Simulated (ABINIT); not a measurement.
Geometry relaxation of WC (part 4 of 4)

WC (P1, 2 atoms in the cell); Kohn-Sham DFT of a periodic cell, PBEsol, unnamed-code PAW PBE default generated set, frozen core, no spin polarisation (ABINIT 10.8.3); cutoff 419.06 eV, 8×8×7 k-mesh, fermi-dirac of 0.05 eV. The structure derives from an entry of the Crystallography Open Database.

Geometry of the input (Å; fractional positions):
```
2.9005  0.0000  0.0000
-1.4503  2.5119  0.0000
0.0000  0.0000  2.8290
W  0.0139  0.0094  0.9767
C  0.6527  0.3239  0.5233
```

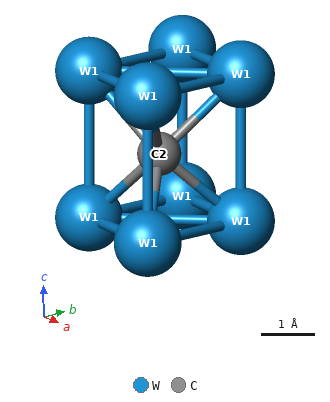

**Figure 1.** The geometry at step 5 of the log (ball-and-stick view of the cell of the calculation, seen slightly off an axis; atoms are numbered from 1 in the order of the input).

### The program's output, continued
```
     iter   Etot(hartree)      deltaE(h)  residm     nres2
 ETOT  1  -74.805629183056    -7.481E+01 5.674E-02 2.507E-05
 ETOT  2  -74.805629043387     1.397E-07 1.590E-03 1.574E-06
 ETOT  3  -74.805629037504     5.882E-09 1.728E-04 7.869E-08
 ETOT  4  -74.805629037459     4.559E-11 9.927E-07 1.923E-08
 ETOT  5  -74.805629037404     5.512E-11 4.898E-10 8.980E-10
 ETOT  6  -74.805629037404    -5.116E-13 4.923E-11 6.639E-11

 At SCF step    6       nres2   =  6.64E-11 < tolvrs=  1.00E-10 =>converged.

 Cartesian components of stress tensor (hartree/bohr^3)
  sigma(1 1)= -4.53063528E-07  sigma(3 2)=  7.03553566E-08
  sigma(2 2)=  6.19870781E-08  sigma(3 1)=  2.03252457E-08
  sigma(3 3)= -3.03342048E-07  sigma(2 1)= -2.03390158E-08

--- !ResultsGS
iteration_state: {dtset: 1, itime: 9, icycle: 1, }
comment   : Summary of ground state results
lattice_vectors:
- [  5.4797571,  -0.0000125,   0.0000051, ]
- [ -2.7398894,   4.7457321,   0.0000126, ]
- [  0.0000050,   0.0000171,   5.3393063, ]
lattice_lengths: [   5.47976,    5.47987,    5.33931, ]
lattice_angles: [ 90.000,  90.000, 120.000, ] # degrees, (23, 13, 12)
lattice_volume:   1.3885093E+02
convergence: {deltae: -5.116E-13, res2:  6.639E-11, residm:  4.923E-11, diffor: null, }
etotal    :  -7.48056290E+01
entropy   :   0.00000000E+00
fermie    :   4.59987339E-01
cartesian_stress_tensor: # hartree/bohr^3
- [ -4.53063528E-07,  -2.03390158E-08,   2.03252457E-08, ]
- [ -2.03390158E-08,   6.19870781E-08,   7.03553566E-08, ]
- [  2.03252457E-08,   7.03553566E-08,  -3.03342048E-07, ]
pressure_GPa:   6.8102E-03
xred      :
- [ -1.6246E-06,   2.1565E-06,   1.0000E+00,  W]
- [  6.6667E-01,   3.3333E-01,   5.0000E-01,  C]
cartesian_forces: # hartree/bohr
- [  4.50995487E-06,  -6.25396110E-06,  -2.96601930E-06, ]
- [ -4.50995487E-06,   6.25396110E-06,   2.96601930E-06, ]
force_length_stats: {min:   8.26129487E-06, max:   8.26129487E-06, mean:   8.26129487E-06, }
...

 Integrated electronic density in atomic spheres:
 ------------------------------------------------
 Atom  Sphere_radius  Integrated_density
    1        2.63806         13.01593715
    2        2.00311          4.09592716

---OUTPUT-----------------------------------------------------------------------

 Cartesian coordinates (xcart) [bohr]
 -9.80285333236698E-06  2.73183754131347E-05  5.33931634523873E+00
  2.73989222786165E+00  1.58190067168729E+00  2.66965079710088E+00
 Reduced coordinates (xred)
 -1.62460886642205E-06  2.15646393308528E-06  1.00000187281288E+00
  6.66668284608866E-01  3.33331173536067E-01  4.99998127187124E-01
 Cartesian forces (fcart) [Ha/bohr]; max,rms= 6.25396E-06 4.76966E-06 (free atoms)
  4.50995487314023E-06 -6.25396110031885E-06 -2.96601929731600E-06
 -4.50995487314023E-06  6.25396110031885E-06  2.96601929731600E-06
 Gradient of E wrt nuclear positions in reduced coordinates (gred)
 -2.47135202077328E-05  4.20364390717786E-05  1.58365699141353E-05
  2.47135202077328E-05 -4.20364390717786E-05 -1.58365699141353E-05
 Scale of Primitive Cell (acell) [bohr]
  5.47975709990082E+00  5.47986928825161E+00  5.33930634572790E+00
 Real space primitive translations (rprimd) [bohr]
  5.47975709988415E+00 -1.25042273065609E-05  5.13464818446355E-06
 -2.73988937887059E+00  4.74573214664676E+00  1.26020806983859E-05
  5.00807188494035E-06  1.70843228925891E-05  5.33930634569822E+00
 Unitary Cell Volume (ucvol) [Bohr^3]=  1.38850931602048E+02
 Angles (23,13,12)= [degrees]
  8.99997363367965E+01  8.99998925717402E+01  1.19999584248537E+02
 Lengths [Bohr]
  5.47975709990082E+00  5.47986928825161E+00  5.33930634572790E+00
 Stress tensor in cartesian coordinates (strten) [Ha/bohr^3]
 -4.53063527805497E-07 -2.03390158032897E-08  2.03252457033120E-08
 -2.03390158032897E-08  6.19870781232157E-08  7.03553565511187E-08
  2.03252457033120E-08  7.03553565511187E-08 -3.03342048119104E-07
 Total energy (etotal) [Ha]= -7.48056290374043E+01

 Difference of energy with previous step (new-old):
           Absolute (Ha)=-1.58153E-08
           Relative     =-2.11418E-10

--- Iteration: (10/50) Internal Cycle: (1/1)
--------------------------------------------------------------------------------

---SELF-CONSISTENT-FIELD CONVERGENCE--------------------------------------------

--- !BeginCycle
iteration_state: {dtset: 1, itime: 10, icycle: 1, }
solver: {iscf: 17, nstep: 80, nline: 4, wfoptalg: 10, }
tolerances: {tolvrs: 1.00E-10, }
...

     iter   Etot(hartree)      deltaE(h)  residm     nres2
 ETOT  1  -74.805629042430    -7.481E+01 2.460E-07 9.005E-07
 ETOT  2  -74.805629038595     3.835E-09 2.991E-10 7.588E-08
 ETOT  3  -74.805629038368     2.268E-10 1.047E-10 1.729E-08
 ETOT  4  -74.805629038301     6.727E-11 2.961E-11 4.567E-10
 ETOT  5  -74.805629038301    -3.979E-13 9.789E-12 6.160E-11

 At SCF step    5       nres2   =  6.16E-11 < tolvrs=  1.00E-10 =>converged.

 Cartesian components of stress tensor (hartree/bohr^3)
  sigma(1 1)= -5.86211780E-08  sigma(3 2)=  3.88898725E-08
  sigma(2 2)=  2.01573409E-09  sigma(3 1)=  8.37782637E-09
  sigma(3 3)= -5.95549545E-08  sigma(2 1)= -7.59663224E-09

--- !ResultsGS
iteration_state: {dtset: 1, itime: 10, icycle: 1, }
comment   : Summary of ground state results
lattice_vectors:
- [  5.4798389,  -0.0000006,   0.0000021, ]
- [ -2.7399200,   4.7456934,   0.0000074, ]
- [  0.0000020,   0.0000095,   5.3393377, ]
lattice_lengths: [   5.47984,    5.47985,    5.33934, ]
lattice_angles: [ 90.000,  90.000, 120.000, ] # degrees, (23, 13, 12)
lattice_volume:   1.3885286E+02
convergence: {deltae: -3.979E-13, res2:  6.160E-11, residm:  9.789E-12, diffor: null, }
etotal    :  -7.48056290E+01
entropy   :   0.00000000E+00
fermie    :   4.59978912E-01
cartesian_stress_tensor: # hartree/bohr^3
- [ -5.86211780E-08,  -7.59663224E-09,   8.37782637E-09, ]
- [ -7.59663224E-09,   2.01573409E-09,   3.88898725E-08, ]
- [  8.37782637E-09,   3.88898725E-08,  -5.95549545E-08, ]
pressure_GPa:   1.1392E-03
xred      :
- [  8.5043E-07,   4.2092E-07,   1.0000E+00,  W]
- [  6.6667E-01,   3.3333E-01,   5.0000E-01,  C]
cartesian_forces: # hartree/bohr
- [ -1.13676269E-06,  -1.00151203E-06,  -8.30290040E-07, ]
- [  1.13676269E-06,   1.00151203E-06,   8.30290040E-07, ]
force_length_stats: {min:   1.72761029E-06, max:   1.72761029E-06, mean:   1.72761029E-06, }
...

 Integrated electronic density in atomic spheres:
 ------------------------------------------------
 Atom  Sphere_radius  Integrated_density
    1        2.63806         13.01594344
    2        2.00311          4.09592740

---OUTPUT-----------------------------------------------------------------------

 Cartesian coordinates (xcart) [bohr]
  5.55293521987041E-06  1.14875335659375E-05  5.33934040346879E+00
  2.73991678142668E+00  1.58190010603124E+00  2.66966995240543E+00
 Reduced coordinates (xred)
  8.50429397232982E-07  4.20920913073078E-07  1.00000051279004E+00
  6.66665809570603E-01  3.33332909079087E-01  4.99999487209955E-01
 Cartesian forces (fcart) [Ha/bohr]; max,rms= 1.13676E-06 9.97436E-07 (free atoms)
 -1.13676268622241E-06 -1.00151203079263E-06 -8.30290040246219E-07
  1.13676268622241E-06  1.00151203079263E-06  8.30290040246219E-07
 Gradient of E wrt nuclear positions in reduced coordinates (gred)
  6.22927755978005E-06  1.63823629095894E-06  4.43321071532199E-06
 -6.22927755978005E-06 -1.63823629095894E-06 -4.43321071532199E-06
 Scale of Primitive Cell (acell) [bohr]
  5.47983894073031E+00  5.47985100472109E+00  5.33933766551352E+00
 Real space primitive translations (rprimd) [bohr]
  5.47983894072987E+00 -6.15335346484799E-07  2.09771940667137E-06
 -2.73992000321099E+00  4.74569335396763E+00  7.37741282346555E-06
  2.04600767289808E-06  9.48996764315898E-06  5.33933766550470E+00
 Unitary Cell Volume (ucvol) [Bohr^3]=  1.38852858759685E+02
 Angles (23,13,12)= [degrees]
  8.99998456492085E+01  8.99999561113414E+01  1.19999940041310E+02
 Lengths [Bohr]
  5.47983894073031E+00  5.47985100472109E+00  5.33933766551352E+00
 Stress tensor in cartesian coordinates (strten) [Ha/bohr^3]
 -5.86211780298496E-08 -7.59663223881796E-09  8.37782637103316E-09
 -7.59663223881796E-09  2.01573408659117E-09  3.88898725037700E-08
  8.37782637103316E-09  3.88898725037700E-08 -5.95549544540885E-08
 Total energy (etotal) [Ha]= -7.48056290383013E+01

 Difference of energy with previous step (new-old):
           Absolute (Ha)=-8.97032E-10
           Relative     =-1.19915E-11

 At Broyd/MD step  10, gradients are converged :
  max grad (force/stress) = 5.9555E-06 < tolmxf= 2.0000E-05 ha/bohr (free atoms)

================================================================================

 ----iterations are completed or convergence reached----

 Mean square residual over all n,k,spin=   23.689E-15; max=  97.887E-13
 reduced coordinates (array xred) for    2 atoms
       0.000000850429      0.000000420921      1.000000512790
       0.666665809571      0.333332909079      0.499999487210
 rms dE/dt=  4.5155E-06; max dE/dt=  6.1124E-06; dE/dt below (all hartree)
    1       0.000006112428      0.000001759053      0.000004466901
    2      -0.000006346127     -0.000001517420     -0.000004399520

 cartesian coordinates (angstrom) at end:
    1      0.00000293848677     0.00000607894097     2.82545726085249
    2      1.44990151951807     0.83710548546887     1.41272849848704

 cartesian forces (hartree/bohr) at end:
    1     -0.00000113676269    -0.00000100151203    -0.00000083029004
    2      0.00000113676269     0.00000100151203     0.00000083029004
 frms,max,avg= 9.9743626E-07 1.1367627E-06   2.132E-08 -1.315E-08 -6.310E-09 h/b

 cartesian forces (eV/Angstrom) at end:
    1     -0.00005845468760    -0.00005149981926    -0.00004269523050
    2      0.00005845468760     0.00005149981926     0.00004269523050
 frms,max,avg= 5.1290235E-05 5.8454688E-05   1.096E-06 -6.760E-07 -3.245E-07 e/A
 length scales=  5.479838940730  5.479851004721  5.339337665514 bohr
              =  2.899805884886  2.899812268875  2.825455811989 angstroms
 Fermi (or HOMO) energy (hartree) =   0.45998   Average Vxc (hartree)=  -0.51740
 Eigenvalues (hartree) for nkpt= 226  k points:
 kpt#   1, nband= 13, wtk=  0.00223, kpt=  0.0000  0.0000  0.0000 (reduced coord)
  -2.25930   -0.93747   -0.93303   -0.93303   -0.07825    0.29335    0.33000    0.33001
   0.45893    0.57430    0.57431    0.66355    0.66355
      occupation numbers for kpt#   1
   2.00000    2.00000    2.00000    2.00000    2.00000    2.00000    2.00000    2.00000
   1.27790    0.00000    0.00000    0.00000    0.00000
 prteigrs : prtvol=0 or 1, do not print more k-points.

--- !EnergyTerms
iteration_state     : {dtset: 1, itime: 10, icycle: 1, }
comment             : Components of total free energy in Hartree
kinetic             :  1.99220677190888E+01
hartree             :  8.57708491860697E+00
xc                  : -1.15620355947858E+01
Ewald energy        : -6.61978420381931E+01
psp_core            :  5.47806355217998E+00
local_psp           : -2.96512082090589E+01
PAW spherical_terms : -1.37169168733259E+00
internal            : -7.48055613394946E+01
'-kT*entropy'       : -6.75351881510192E-05
total_energy        : -7.48056288746828E+01
total_energy_eV     : -2.03556486068250E+03
...

--- !EnergyTermsDC
iteration_state     : {dtset: 1, itime: 10, icycle: 1, }
comment             : '"Double-counting" decomposition of free energy'
band_energy         : -7.57379251855706E+00
Ewald energy        : -6.61978420381931E+01
psp_core            :  5.47806355217998E+00
xc_dc               : -9.10802760221629E+00
PAW spherical_terms :  2.59603710367333E+00
internal            : -7.48055615031131E+01
'-kT*entropy'       : -6.75351881510192E-05
total_energy_dc     : -7.48056290383013E+01
total_energy_dc_eV  : -2.03556486513479E+03
...

--- !EnergyTermsWithPAWCore
iteration_state     : {dtset: 1, itime: 10, icycle: 1, }
comment             : 'Components of total free energy, including PAW core contributions'
Total energy        : -1.47431621804987E+04
Total energy DC     : -1.47431621806623E+04
Total energy (eV)   : -4.01181880580690E+05
Total energy DC (eV): -4.01181880585142E+05
...

 rms coord change=  1.6594E-02   atom, delta coord (reduced):
     1       -0.013938219571     -0.009399299079      0.023312522790
     2        0.013938219571      0.009399299079     -0.023312522790

 Cartesian components of stress tensor (hartree/bohr^3)
  sigma(1 1)= -5.86211780E-08  sigma(3 2)=  3.88898725E-08
  sigma(2 2)=  2.01573409E-09  sigma(3 1)=  8.37782637E-09
  sigma(3 3)= -5.95549545E-08  sigma(2 1)= -7.59663224E-09

-Cartesian components of stress tensor (GPa)         [Pressure=  1.1392E-03 GPa]
- sigma(1 1)= -1.72469460E-03  sigma(3 2)=  1.14417955E-03
- sigma(2 2)=  5.93049443E-05  sigma(3 1)=  2.46484162E-04
- sigma(3 3)= -1.75216725E-03  sigma(2 1)= -2.23500637E-04

== END DATASET(S) ==============================================================
================================================================================

 -outvars: echo values of variables after computation  --------
            acell      5.4798389407E+00  5.4798510047E+00  5.3393376655E+00 Bohr
           etotal     -7.4805629038E+01
            fcart     -1.1367626862E-06 -1.0015120308E-06 -8.3029004025E-07
                       1.1367626862E-06  1.0015120308E-06  8.3029004025E-07
            rprim      1.0000000000E+00 -1.1229077225E-07  3.8280676300E-07
                      -4.9999899648E-01  8.6602598317E-01  1.3462798199E-06
                       3.8319503299E-07  1.7773679504E-06  1.0000000000E+00
           strten     -5.8621178030E-08  2.0157340866E-09 -5.9554954454E-08
                       3.8889872504E-08  8.3778263710E-09 -7.5966322388E-09
           xangst      2.9384867700E-06  6.0789409685E-06  2.8254572609E+00
                       1.4499015195E+00  8.3710548547E-01  1.4127284985E+00
             xred      8.5042939723E-07  4.2092091307E-07  1.0000005128E+00
                       6.6666580957E-01  3.3333290908E-01  4.9999948721E-01
 Calculation completed.
```

### Trajectory as extended XYZ (Å, eV, eV/Å), 10 frames, from step=0 to step=9
```
2
Lattice="2.9005 0.0000 0.0000 -1.4503 2.5119 0.0000 0.0000 0.0000 2.8290" Properties=species:S:1:pos:R:3:forces:R:3 step=0 energy=-2035.39389
W     0.0268    0.0236    2.7630   -0.9685  -0.8139   1.9712
C     1.4235    0.8137    1.4805    0.9685   0.8139  -1.9712
2
Lattice="2.9173 0.0164 -0.0189 -1.4444 2.5067 -0.0037 -0.0184 -0.0148 2.8445" Properties=species:S:1:pos:R:3:forces:R:3 step=1 energy=-2035.48265
W    -0.0011    0.0008    2.7984   -0.4110  -0.4006   1.2244
C     1.4368    0.8235    1.4545    0.4110   0.4006  -1.2244
2
Lattice="2.9139 0.0094 -0.0008 -1.4488 2.5019 -0.0036 -0.0008 -0.0045 2.8325" Properties=species:S:1:pos:R:3:forces:R:3 step=2 energy=-2035.55791
W     0.0025   -0.0015    2.8204   -0.0634  -0.0512   0.3450
C     1.4560    0.8350    1.4266    0.0634   0.0512  -0.3450
2
Lattice="2.9035 0.0001 -0.0014 -1.4517 2.5061 0.0020 -0.0013 0.0014 2.8232" Properties=species:S:1:pos:R:3:forces:R:3 step=3 energy=-2035.56443
W    -0.0026    0.0006    2.8239    0.0388   0.0475  -0.0199
C     1.4523    0.8370    1.4107   -0.0388  -0.0475   0.0199
2
Lattice="2.9020 -0.0008 0.0003 -1.4517 2.5102 -0.0003 0.0002 -0.0002 2.8256" Properties=species:S:1:pos:R:3:forces:R:3 step=4 energy=-2035.56481
W    -0.0003   -0.0004    2.8255    0.0151   0.0133   0.0044
C     1.4515    0.8363    1.4130   -0.0151  -0.0133  -0.0044
2
Lattice="2.9002 -0.0002 -0.0000 -1.4503 2.5112 -0.0001 -0.0000 -0.0001 2.8256" Properties=species:S:1:pos:R:3:forces:R:3 step=5 energy=-2035.56486
W    -0.0003    0.0000    2.8254    0.0096  -0.0009   0.0058
C     1.4504    0.8369    1.4130   -0.0096   0.0009  -0.0058
2
Lattice="2.8998 -0.0001 -0.0000 -1.4500 2.5114 -0.0000 -0.0000 -0.0000 2.8255" Properties=species:S:1:pos:R:3:forces:R:3 step=6 energy=-2035.56486
W    -0.0002    0.0000    2.8254    0.0063  -0.0020   0.0020
C     1.4501    0.8370    1.4128   -0.0063   0.0020  -0.0020
2
Lattice="2.8997 -0.0001 -0.0000 -1.4499 2.5114 0.0000 -0.0000 0.0000 2.8254" Properties=species:S:1:pos:R:3:forces:R:3 step=7 energy=-2035.56487
W    -0.0001    0.0001    2.8254    0.0029  -0.0014   0.0005
C     1.4499    0.8371    1.4127   -0.0029   0.0014  -0.0005
2
Lattice="2.8998 -0.0000 0.0000 -1.4499 2.5113 0.0000 0.0000 0.0000 2.8254" Properties=species:S:1:pos:R:3:forces:R:3 step=8 energy=-2035.56487
W     0.0000    0.0000    2.8254    0.0002  -0.0003  -0.0002
C     1.4499    0.8371    1.4127   -0.0002   0.0003   0.0002
2
Lattice="2.8998 0.0000 0.0000 -1.4499 2.5113 0.0000 0.0000 0.0000 2.8255" Properties=species:S:1:pos:R:3:forces:R:3 step=9 energy=-2035.56487
W     0.0000    0.0000    2.8255   -0.0001  -0.0001   0.0000
C     1.4499    0.8371    1.4127    0.0001   0.0001   0.0000
```

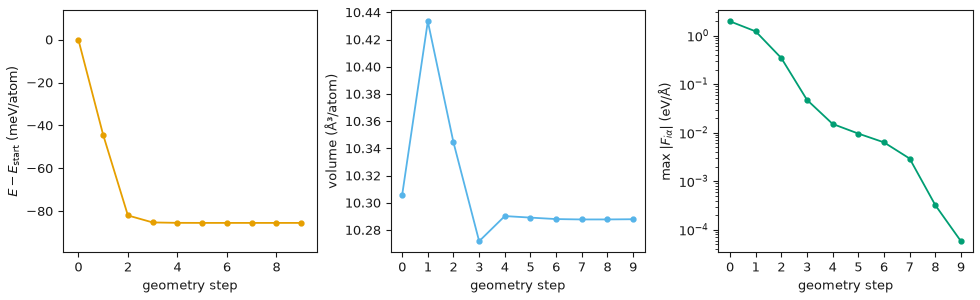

**Figure 2.** Progress of the relaxation, step by step (steps are counted from 0).

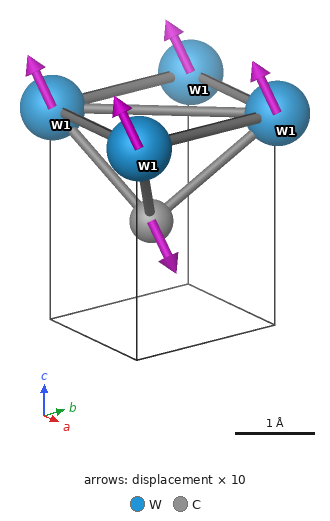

**Figure 3.** The starting structure with the displacements as pink arrows, magnified 10 times (ball-and-stick view of the cell of the calculation, seen slightly off an axis). The largest moves relative to the cell, 0.075 Å, are those of W1 and C2. By element the largest moves are W 0.075 Å, C 0.075 Å. The drawn cell changes as follows: a = b 2.901 → 2.900 Å (0.0 %), c 2.829 → 2.825 Å (−0.1 %); the volume changes by −0.2 %. Among the contacts that change: W1–C2 2.054 → 2.191 Å. Among the angles that change: W1–C2–W1 77.9° → 82.9°, W1–C2–W1 87.8° → 82.9°, W1–C2–W1 87.3° → 82.9°. The space group (tolerance 0.01 Å) goes from P1 (No. 1) to P-6m2 (No. 187). After 9 geometry steps the energy has fallen by 85.5 meV per atom. The largest force component goes from 2 to under 0.0001 eV/Å. (Atoms are counted from 1 in the order of the input.)

### Results in brief

| quantity | value |
| --- | --- |
| outcome | converged |
| space group (tolerance 0.01 Å) | P1 (1) → P-6m2 (187) |
| electrons treated | 18 |
| free energy | −2035.5649 eV |
| gap on the k-point mesh | none (metallic) |
| pressure | 0.00 GPa |
| final volume | 20.58 Å³ |
| largest force (length of the vector) at the end | under 0.001 eV/Å |
| final cell | a = 2.900 Å, b = 2.900 Å, c = 2.825 Å, α = 90.00°, β = 90.00°, γ = 120.00° |
| hardware | 1 thread of Intel Xeon @ 2.50GHz (Skylake/Cascade Lake), 32 GiB of memory available, shared host |
| wall time | 12 min |
| peak memory | 0.28 GiB |

Points of doubt noted for this run: PAW spheres overlap. Spin–orbit coupling is left out, which matters for W.
